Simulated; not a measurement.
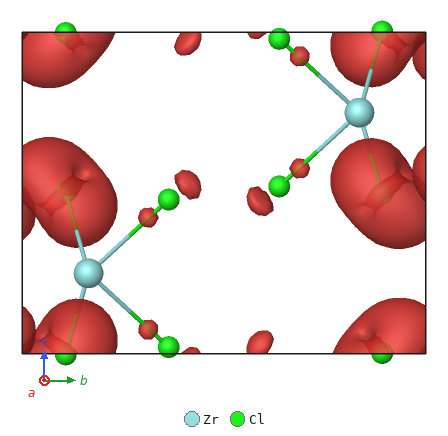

Figure. ZrCl4. Density of the Kohn–Sham states from −3.5 to −2.3 eV about the valence-band maximum (the lower third of the upper valence band), scaled to one electron a cell: red surface at 0.015 1/Å³, in the conventional cell seen along the a axis.

Space group P2/c; not relaxed (largest force 0.3 eV/Å).

Computed with an electronic-structure code, DFT r2SCAN, scalar-relativistic, plane waves, PAW.

In a PAW calculation such maps are meaningful between the atoms, not at the nuclei.

Input

```
crystal:
  lattice:
    - [6.361, 0.0, 0.0]
    - [0.0, 7.407, 0.0]
    - [-2.0676980408, 0.0, 5.9044187531]
  atoms:
    - { symbol: Zr, position: [0.0, 0.1641, 0.25] }
    - { symbol: Zr, position: [0.0, 0.8359, 0.75] }
    - { symbol: Cl, position: [0.2263, 0.1076, 0.9978] }
    - { symbol: Cl, position: [0.7737, 0.1076, 0.5022] }
    - { symbol: Cl, position: [0.7737, 0.8924, 0.0022] }
    - { symbol: Cl, position: [0.2263, 0.8924, 0.4978] }
    - { symbol: Cl, position: [0.7448, 0.3629, 0.0205] }
    - { symbol: Cl, position: [0.2552, 0.3629, 0.4795] }
    - { symbol: Cl, position: [0.2552, 0.6371, 0.9795] }
    - { symbol: Cl, position: [0.7448, 0.6371, 0.5205] }
basis:
  ecutwfc: 500
  fft_grid_basis: typed
kpoints:
  mp_grid: { grid: [4, 4, 4] }
hamiltonian:
  xc: r2scan
  pseudopotentials: { kind: paw }
scf:
  occupations: { method: gaussian, width: 0.05 }
  n_extra_bands: 10
output:
  forces: true
  stress: false
  eigenvalues: true
  bader: false
  write_density: false
  volumetric_format: npy
  band_densities:
    - { e_range: [-2.63, -2.02] }
    - { e_range: [2.02, 2.63] }
    - { e_range: [-5.54, -4.36] }
    - { e_range: [-4.36, -3.19] }
    - { e_range: [2.0, 2.82] }
    - { e_range: [-5.55, -2.0] }
    - { e_range: [-16.57, -15.19] }
  dos:
    e_range: [-30, 8]
    de: 0.02
    method: { smearing: { sigma: 0.03, scheme: gaussian } }
    projected: { site_lists: { Cl: [Cl], Zr: [Zr] } }
checkpoint:
  read: start.run
  write: ck
  compress: false
  write_wavefunctions: false
  write_every: 100000
```

Command:

```sh
dft run input.yaml --threads 2 --pin off --max-ram 4096MiB --backend cpu --events-out ev --progress --plain --runs-dir out
```

The picture shows the conventional cell (a = 6.36 Å, b = 7.41 Å, c = 6.26 Å, α = 90.00°, β = 109.30°, γ = 90.00°).

Describe these states.

Projected on a minimal set of atomic orbitals (Löwdin), they are Cl 3p (80 %) and Zr 4d (15 %).
In space (atomic cells sized by Bader volumes) the density divides as Cl about 90 % and Zr about 10 %.

The run took 84 s on 2 threads of Arm Neoverse N1, on a shared host, peak memory 1.2 GiB.
